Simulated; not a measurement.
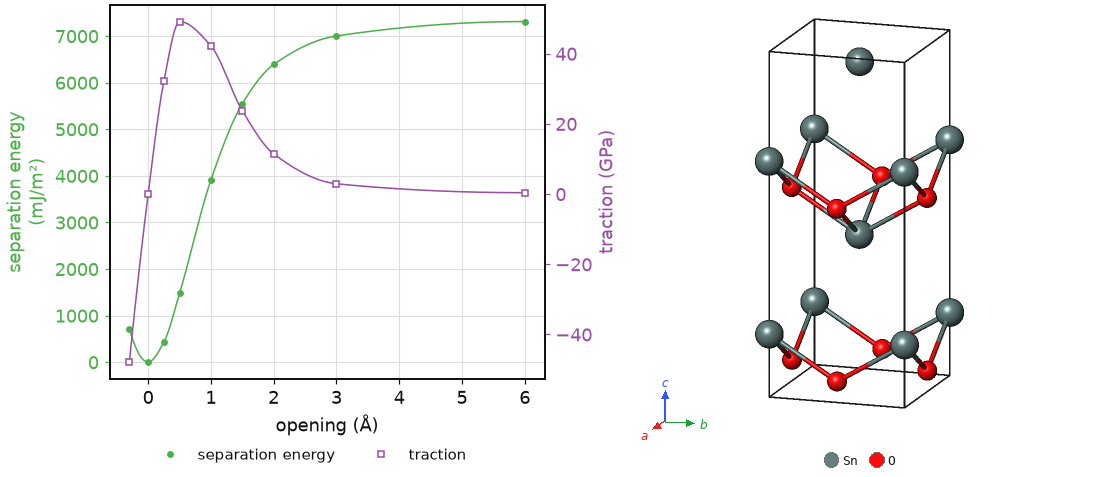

Separation energy and traction against opening for SnO, space group Cmce (No. 64). The cell is drawn beside the plot.

The energy rises on both sides of the starting structure, which is therefore the lowest of these points. The separation energy is 716.7 mJ/m² at opening −0.30 Å and 7311.1 mJ/m² at 6.00 Å; the lowest computed point is at opening 0.00 Å (0.0 mJ/m²). The traction goes from −47.91 GPa at opening −0.30 Å to 0.38 GPa at 6.00 Å, not monotonically, with a high of 49.15 GPa at 0.50 Å. The greatest sampled traction is 49.1 GPa. The opening at greatest traction is 0.5 Å.

Calculation: rigid opening of a crystal across a plane by lengthening cell vector c along the normal, one cut a cell, unrelaxed, by plane-wave density functional theory with PAW datasets, free energies less that of the undisturbed cell; scalar-relativistic. Level: PBEsol, no spin polarisation.

- wave cutoff: 420 eV
- k mesh: 10×10×4
- occupations: Gaussian
- smearing width: 0.15 eV
- k shift: (0, 0, 0) (mesh steps)
- start: relaxed
- height of the cut: 0 (fraction of cell vector c)

Starting cell:
```yaml
crystal:
  lattice:
    - [-2.69046, 2.69048, 0.00000]
    - [-2.69046, -2.69048, 0.00000]
    - [0.00000, 0.00000, 9.49482]
  atoms:
    - { symbol: Sn, position: [0.00081, 0.99919, 0.68206] }
    - { symbol: Sn, position: [0.99919, 0.00081, 0.18206] }
    - { symbol: Sn, position: [0.49919, 0.50081, 0.93934] }
    - { symbol: Sn, position: [0.50081, 0.49919, 0.43934] }
    - { symbol: O, position: [0.99922, 0.50078, 0.06070] }
    - { symbol: O, position: [0.00078, 0.49922, 0.56070] }
    - { symbol: O, position: [0.49922, 0.00078, 0.06070] }
    - { symbol: O, position: [0.50078, 0.99922, 0.56070] }
```

Timing: 9 of the runs behind this (PBEsol single point; inputs of 8 atoms) needed 61 s to 2.4 min of wall time each (median 88 s), on 2 threads of AMD EPYC (Zen 3). Launch command: `dft run input.yaml --threads 2 --pin off --max-ram 5120MiB --backend cpu --events-out ev --progress --plain --runs-dir out`. The hosts were shared, so the times are rough. The program was a development build.
